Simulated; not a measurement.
**Single-point calculation, with input and output: PtTe2**

System: PtTe2 (slab, 6 atoms in the cell).
Method: DFT, PBE, dispersion d3bj, plane waves, PAW, PAW set soft_1, no spin polarisation.

The structure derives from an entry of the Crystallography Open Database. Figures and captions count atoms from 1; the log counts them from 0 in places.

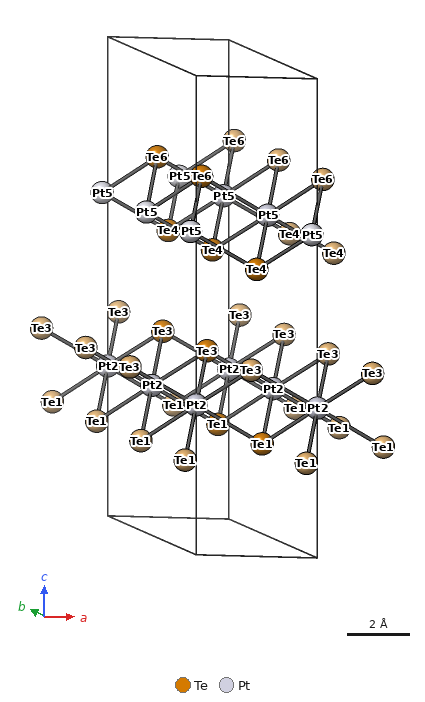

**Figure 1.** The structure as given in the input (ball-and-stick view of the 1 × 2 repeat of the cell, with the vacuum cut short, seen slightly off an axis; neighbours outside the cell are drawn fainter; atoms are numbered from 1 in the order of the input). An atom can appear more than once, as a periodic image. Near neighbours in the periodic cell (some may lie outside the picture): Te has 3 Pt at 2.68 to 2.70 Å; Pt has 6 Te at 2.68 to 2.70 Å.

The input:
```yaml
crystal:
  lattice:
    - [3.9734936749, 0.0, 0.0]
    - [-1.9867468374, 3.4411464642, 0.0]
    - [0.0, 0.0, 23.1334658324]
  atoms:
    - { symbol: Te, position: [0.6666666667, 0.3333333333, 0.1945233815] }
    - { symbol: Pt, position: [0.0, 0.0, 0.2560328318] }
    - { symbol: Te, position: [0.3333333334, 0.6666666667, 0.3160297311] }
    - { symbol: Te, position: [0.5, 1.0, 0.4507000254] }
    - { symbol: Pt, position: [-0.1666666666, 0.6666666667, 0.5106980204] }
    - { symbol: Te, position: [0.1666666666, 1.3333333333, 0.5722103961] }
basis:
  ecutwfc: 420
  ecutrho_ratio: 6
kpoints:
  mp_grid: { grid: [9, 9, 1] }
hamiltonian:
  xc: pbe
  pseudopotentials: { kind: paw, paw: { folder: soft_1 } }
  dispersion: d3bj
scf:
  occupations: { method: gaussian, width: 0.05 }
output:
  forces: true
  eigenvalues: true
efield:
  axis: 3
  dipole_correction: true
  ramp_width: 0.04
```

Run on 1 thread of AMD EPYC (Zen 5), 32 GiB of memory available, shared host.

Command:
```bash
dft run input.yaml --threads 1 --pin off --max-ram 3072MiB --backend cpu --events-out ev --progress --plain --runs-dir out
```

Output:
```
Engine: dft, x86_64-unknown-linux-gnu
Pseudopotentials: kind: paw
Pseudopotential: Te, paw, valence charge 16, recommended cutoff 420 eV (normal), [file]
Pseudopotential: Pt, paw, valence charge 18, recommended cutoff 420 eV (normal), [file]
Functional definition: PBE
  parameter kappa = 0.804
  parameter beta = 0.06672455060314922
  exchange = pbe_x(kappa = kappa, mu = beta*pi^2/3)
  correlation = pbe_c(beta = beta)
Crystal: 6 atoms, lattice volume = 316.313 Å³
Basis set: ecut = 420 eV, 6269 PW (Γ), exchange–correlation on 72×72×384 points (8 copies of the dense FFT grid, shifted against one another)
Bands: 60, of which v1, the nominal top of the filled ones, is band 50 counted from 1 (49 counted from 0)
Symmetry: 2 space group operations
k-points: 25 of 81 (time reversal used)
Non-local potential: Te, projectors of the file, l = 0: 2, l = 1: 2, l = 2: 2, l = 3: 1
Non-local potential: Pt, projectors of the file, l = 0: 3, l = 1: 2, l = 2: 2, l = 3: 1
PAW form: soft (Blöchl's): semilocal exchange-correlation on the pseudo side does not see the compensation charge
PAW one-centre angular grid: Te, 590 points (default); XC on 64 Gauss nodes
PAW one-centre angular grid: Pt, 590 points (default); XC on 64 Gauss nodes
Initial density: superposition of atomic densities (neutral atoms: chi_scale 0, normalization atom)
Initial wavefunctions: pseudopotential atomic-orbital guess
Functional: x = pbe(κ = 0.804, μ = 0.2195149727645171), c = pbe(β = 0.06672455060314922)
SCF iter   1: F=—  HF=-52974.976047 eV  |F-HF|=—  |Δ(HF+E_count)|=         —  Δρ=3.88e-2  dr2=4.41e0  ethr=3.10e-3  p=-0.000 e·Å  D=-2.95e-7 V/Å  ΔV_dip=0.00 eV  dr2_dipole=6.30e-9  V_vac-E_F(+/−)=4.26/4.26 eV  ⟨swp⟩=11.0  Hψ=6907  notcnv=0  defer=15
efield: sawtooth ramp at fractional position 0.8634 (placed from the atoms, in the widest stretch of the axis that holds none; the zero of the levels goes with the place), width 0.0400; the density the first Hamiltonian is built on has a dipole p = -0.000 e·Å; the dipole correction subtracts the counter field D = -2.95e-7 V/Å, which shifts the + side's vacuum level by +0.00 eV against the − side's; the planar-averaged density in the ramp window peaks in size at 2.8e-6 e/Å³
preconditioner: auto → LDOS  [insulator: Δε(μ)=0.054 eV  Ē_g=8.463 eV  σ=0.050 eV  W_gap=0.52  n_scr=70 (ndim 8)  ℏωp=13.8 eV  f_vac=0.478  D(μ)=1.69/eV (n_scr^D=6)  ε∞_Penn≈3.7  β→1.0]
SCF iter   2: F=—  HF=-52975.057335 eV  |F-HF|=—  |Δ(HF+E_count)|=   8.13e-2  Δρ=3.08e-2  dr2=3.98e0  ethr=3.10e-3  p=0.000 e·Å  D=9.81e-7 V/Å  ΔV_dip=-0.00 eV  dr2_dipole=4.19e-6  V_vac-E_F(+/−)=4.40/4.40 eV  ⟨swp⟩=3.0  Hψ=3246  notcnv=0  defer=111
SCF iter   3: F=—  HF=-52974.187052 eV  |F-HF|=—  |Δ(HF+E_count)|=   8.70e-1  Δρ=2.50e-3  dr2=2.12e-2  ethr=3.10e-3  p=0.000 e·Å  D=7.34e-7 V/Å  ΔV_dip=-0.00 eV  dr2_dipole=2.17e-7  V_vac-E_F(+/−)=4.26/4.26 eV  ⟨swp⟩=2.3  Hψ=2764  notcnv=0  defer=106
SCF iter   4: F=—  HF=-52974.184667 eV  |F-HF|=—  |Δ(HF+E_count)|=   2.39e-3  Δρ=1.30e-3  dr2=6.95e-3  ethr=2.12e-5  p=-0.000 e·Å  D=-2.27e-5 V/Å  ΔV_dip=0.00 eV  dr2_dipole=1.56e-9  V_vac-E_F(+/−)=4.22/4.22 eV  ⟨swp⟩=3.0  Hψ=3128  notcnv=0  defer=108
SCF iter   5: F=—  HF=-52974.182922 eV  |F-HF|=—  |Δ(HF+E_count)|=   1.74e-3  Δρ=3.48e-4  dr2=5.67e-4  ethr=6.95e-6  p=-0.000 e·Å  D=-6.00e-6 V/Å  ΔV_dip=0.00 eV  dr2_dipole=5.72e-9  V_vac-E_F(+/−)=4.22/4.21 eV  ⟨swp⟩=2.0  Hψ=2475  notcnv=0  defer=108
SCF iter   6: F=—  HF=-52974.182954 eV  |F-HF|=—  |Δ(HF+E_count)|=   3.26e-5  Δρ=9.14e-5  dr2=3.57e-5  ethr=5.67e-7  p=-0.000 e·Å  D=-4.97e-6 V/Å  ΔV_dip=0.00 eV  dr2_dipole=4.99e-9  V_vac-E_F(+/−)=4.21/4.21 eV  ⟨swp⟩=2.0  Hψ=1850  notcnv=0  defer=108
SCF iter   7: F=—  HF=-52974.183046 eV  |F-HF|=—  |Δ(HF+E_count)|=   9.17e-5  Δρ=2.64e-5  dr2=3.93e-6  ethr=3.57e-8  p=-0.000 e·Å  D=-2.76e-6 V/Å  ΔV_dip=0.00 eV  dr2_dipole=1.68e-9  V_vac-E_F(+/−)=4.21/4.21 eV  ⟨swp⟩=2.1  Hψ=2111  notcnv=0  defer=108
SCF iter   8: F=—  HF=-52974.183048 eV  |F-HF|=—  |Δ(HF+E_count)|=   1.44e-6  Δρ=1.03e-5  dr2=4.81e-7  ethr=3.93e-9  p=-0.000 e·Å  D=-1.92e-6 V/Å  ΔV_dip=0.00 eV  dr2_dipole=5.70e-10  V_vac-E_F(+/−)=4.21/4.21 eV  ⟨swp⟩=2.1  Hψ=2447  notcnv=0  defer=108
SCF iter   9: F=-52974.183048 eV  HF=-52974.183048 eV  |F-HF|=2.38e-8  |Δ(HF+E_count)|=   2.03e-7  Δρ=2.36e-6  dr2=2.41e-8  ethr=1.00e-10  p=-0.000 e·Å  D=-2.02e-6 V/Å  ΔV_dip=0.00 eV  dr2_dipole=2.76e-10  V_vac-E_F(+/−)=4.21/4.20 eV  ⟨swp⟩=16.2  Hψ=8206  notcnv=0
SCF 1 converged in 9 iterations: F = -52974.183048 eV  dr2 = 2.41e-8
  greatest PAW one-centre occupation: 1.000 electrons in one spin orbital (limit 2), on the Pt atom at site 1 (counted from 0), in its partial waves of l = 0
```

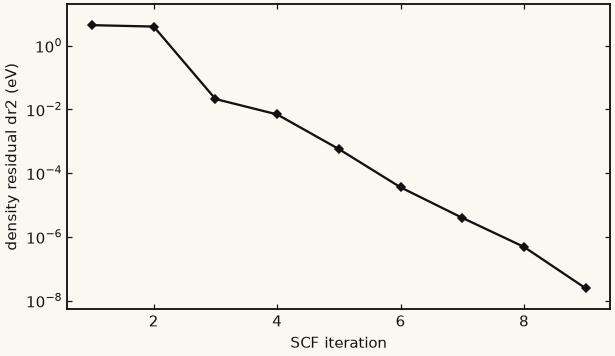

**Figure 2.** Convergence of the self-consistent field: density residual dr2 against the SCF iteration. The residual falls at every step.

```
SCF converged after 9 iterations
Free energy (F): -52974.183048 eV
Harris-Foulkes:  -52974.183048 eV  (|F-HF|=2.38e-8)
Internal energy: -52974.178487 eV  (E = F + TS)
E sigma→0 (E₀):  -52974.180767 eV
Entropy (-TS):   -0.004561 eV (-0.760 meV/atom)
Fermi energy:    4.183226 eV
Dipole field:    D = 0.000016 V/Å  (p = 0.000028 e·Å, saw-weighted, corrected)
Work function:   Φ+ = 4.2049 eV   Φ− = 4.2053 eV
Levels:          The Fermi level and band energies are counted from a zero that moves with the ramp; work functions are not
--- Per-component energies (eV) ---
  E_band       = -2355.451622
  E_kinetic    = 1884.330987
  E_local      = -81076.027669  (includes V_loc(G=0)·N_el)
  E_nonlocal   = 668.725781
  E_hartree    = 39668.327475
  E_xc         = -955.622255
  E_vxc        = -951.831560  (∫ρ·V_xc dr)
  E_paw        = -37651.650729  (= ΣΔE_a)
  E_vpaw       = -2217.310854  (= ΣTr[D̂ρ^β])
  E_aug_tail   = 0.000407  (compensation charges beyond the density's cutoff)
  E_efield     = 0.000000  (sawtooth field / dipole correction)
  E_vefield    = 0.000000  (∫n·V_field dr)
  E_ewald      = 24490.266740
  E_disp       = -2.529224  (pairwise vdW)
  E_smearing   = -0.004561  (= −TS)
  E_closure    = 0.000000  (closes the sum)
  Σ components = -52974.183048   (vs F -52974.183048, Δ=0.00e0)
--- Forces (eV/Å), atoms counted from 1 ---
  atom   1  Te    -0.00000000    -0.08120662    -0.00069194
  atom   2  Pt     0.00000000     0.04838897    -0.00102032
  atom   3  Te    -0.00000000    -0.16383034     0.00063274
  atom   4  Te     0.00000000     0.16382670    -0.00025667
  atom   5  Pt    -0.00000000    -0.04838588     0.00126320
  atom   6  Te     0.00000000     0.08120838     0.00007211
  max |Σ_I F_I| component: 1.22e-6 eV/Å
--- Band table (eV; the first three rows and the last of 25) ---
  k-point 0: bands = ["-95.1687", "-95.1686", "-49.3389", "-49.3387", "-49.3308", "-49.3307", "-49.2950", "-49.2949", "-33.4286", "-33.4176", "-33.4099", "-33.4092", "-33.4056", "-33.4052", "-33.3848", "-33.3841", "-33.3780", "-33.3778", "-33.2412", "-33.2411", "-33.2410", "-33.2409", "-33.2146", "-33.2145", "-33.2129", "-33.2128", "-33.2034", "-33.2033", "-9.4699", "-9.2349", "-7.6066", "-7.1761", "-2.0780", "-1.4595", "-1.4491", "-1.4473", "-1.4397", "-1.2322", "0.2984", "0.2998", "0.3004", "0.3009", "1.2758", "1.8483", "2.3967", "3.5349", "3.5933", "3.6019", "3.7300", "4.1017", "5.9149", "5.9393", "6.0166", "6.0908", "7.5077", "7.6640", "7.9519", "8.2715", "8.5455", "9.4563"]
  k-point 1: bands = ["-95.1687", "-95.1686", "-49.3390", "-49.3388", "-49.3313", "-49.3311", "-49.2950", "-49.2948", "-33.4286", "-33.4177", "-33.4098", "-33.4090", "-33.4052", "-33.4050", "-33.3844", "-33.3837", "-33.3781", "-33.3779", "-33.2410", "-33.2409", "-33.2407", "-33.2406", "-33.2145", "-33.2144", "-33.2131", "-33.2130", "-33.2031", "-33.2030", "-9.3370", "-9.0988", "-7.5809", "-7.1780", "-1.9953", "-1.5005", "-1.4787", "-1.3973", "-1.3737", "-1.0953", "0.1646", "0.1816", "0.2333", "0.2437", "1.1768", "1.5574", "2.5066", "3.0646", "3.2402", "3.4117", "3.6257", "4.3672", "5.0308", "5.3340", "5.6932", "5.9354", "7.8228", "7.9860", "8.3497", "8.8187", "8.8933", "9.2252"]
  k-point 2: bands = ["-95.1687", "-95.1686", "-49.3393", "-49.3392", "-49.3324", "-49.3323", "-49.2949", "-49.2948", "-33.4287", "-33.4180", "-33.4095", "-33.4083", "-33.4047", "-33.4044", "-33.3833", "-33.3828", "-33.3783", "-33.3781", "-33.2410", "-33.2409", "-33.2395", "-33.2394", "-33.2145", "-33.2144", "-33.2135", "-33.2134", "-33.2023", "-33.2023", "-8.9623", "-8.7146", "-7.5190", "-7.1923", "-1.8830", "-1.4949", "-1.4204", "-1.2508", "-1.2174", "-0.8477", "-0.3528", "-0.3129", "0.1428", "0.1638", "0.8953", "0.9741", "2.1984", "2.6317", "2.9686", "3.0905", "3.1893", "3.4148", "4.2956", "5.1691", "5.4504", "5.7905", "7.5475", "8.0589", "8.3761", "8.4794", "9.4839", "9.7901"]
  k-point 24: bands = ["-95.1687", "-95.1685", "-49.3419", "-49.3417", "-49.3323", "-49.3321", "-49.2947", "-49.2946", "-33.4276", "-33.4173", "-33.4104", "-33.4082", "-33.4055", "-33.4040", "-33.3842", "-33.3838", "-33.3752", "-33.3750", "-33.2404", "-33.2403", "-33.2379", "-33.2378", "-33.2154", "-33.2153", "-33.2130", "-33.2129", "-33.2014", "-33.2013", "-8.2041", "-7.8900", "-7.4347", "-7.2257", "-1.8431", "-1.7053", "-1.6700", "-1.2917", "-1.0345", "-0.8577", "-0.4774", "-0.3077", "-0.2912", "-0.1728", "0.7261", "0.7765", "1.3357", "1.5242", "1.6229", "1.8601", "2.5360", "3.3526", "4.2044", "4.4570", "5.3800", "5.4786", "7.7396", "8.4651", "8.9411", "9.2354", "10.0017", "10.3663"]
```

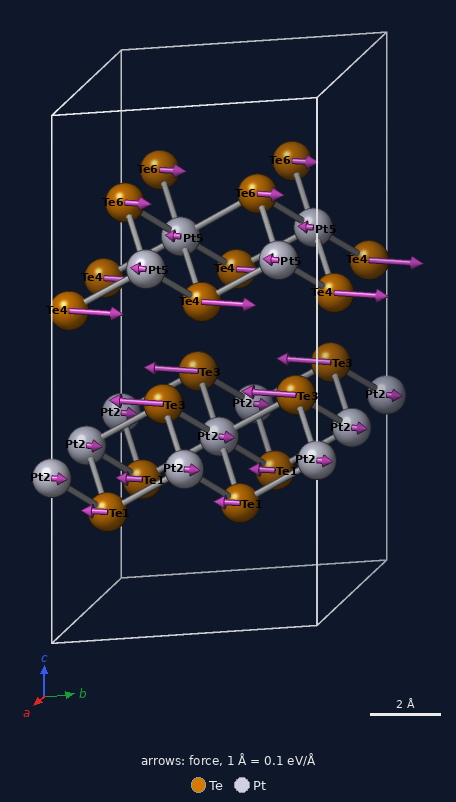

**Figure 3.** Forces on the atoms as pink arrows (ball-and-stick view of the 2 × 2 repeat of the cell, with the vacuum cut short, seen slightly off an axis; atoms are numbered from 1 in the order of the input). The largest act on Te3, Te4 (0.16 eV/Å); Te1, Te6 (0.08 eV/Å). The geometry is not a stationary point of this energy.

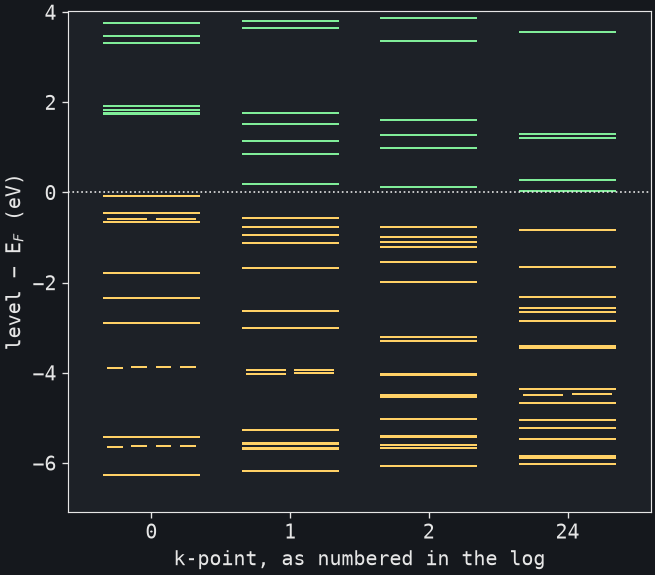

**Figure 4.** Kohn–Sham levels near the Fermi level (dotted) at the few k-points that the log prints; levels within 0.02 eV of each other stand side by side. The system is metallic on the full mesh.

Key numbers:

| quantity | value |
| --- | --- |
| outcome | converged |
| electrons treated | 100 |
| free energy | −52974.1830 eV |
| Fermi energy | 4.183 eV |
| gap on the k-point mesh | none (metallic) |
| largest force (length of the vector) | 0.164 eV/Å |
| wall time | 11 s |
| peak memory | 0.81 GiB |

Settings chosen away from the usual ones: basis.ecutrho_ratio set to 6. Spin–orbit coupling is left out, which matters for Pt.
